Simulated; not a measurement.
A periodic structure is given below.

```
CELL_PARAMETERS angstrom
2.98497 0.00000 0.00000
-1.49249 2.58506 0.00000
0.00000 0.00000 3.06541
ATOMIC_POSITIONS crystal
Cr 0.00000 0.00000 0.00000
B 0.33333 0.66667 0.50000
B 0.66667 0.33333 0.50000
```

### Characterise the structure given above.

The compound is CrB$_{2}$. Symmetry: P6/mmm (No. 191), primitive hexagonal lattice. The prototype is AlB₂ type. Cell content 1 Cr, 2 B; Z = 1. The Cr atoms are each bonded to twelve B at 2.31 Å. About every B there are six Cr and three B (2.31 Å to Cr, 1.72 Å to B). Some metal-metal contacts may not be counted. The bonds build a three-dimensional framework.

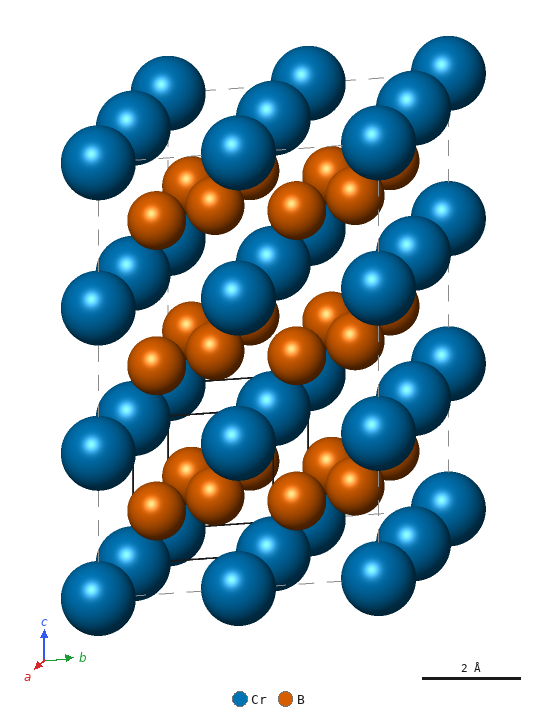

The crystal in a spheres-only representation, seen slightly off an axis. Shown are 2×2×3 repeats of the conventional unit cell, one of them outlined in solid lines.

Origin of the cell: a structure based on an entry of the Crystallography Open Database. It was relaxed at fixed volume with DFT PBE, scalar-relativistic, plane waves, PAW.

At this level of theory the cell isn't at rest (stretched, at -6 GPa), so its distances can differ from those at equilibrium, the more so the softer the solid.

The PBE fixed-volume relaxation behind this (3 atoms in its input) took 31 s on one thread of Intel Xeon 6975P-C (Granite Rapids), with a peak memory of 0.55 GiB. The command was `dft run input.yaml --threads 1 --pin off --max-ram 2560MiB --backend cpu --events-out ev --progress --plain --runs-dir out`. The host was shared, so the time is rough. The program was a development build.
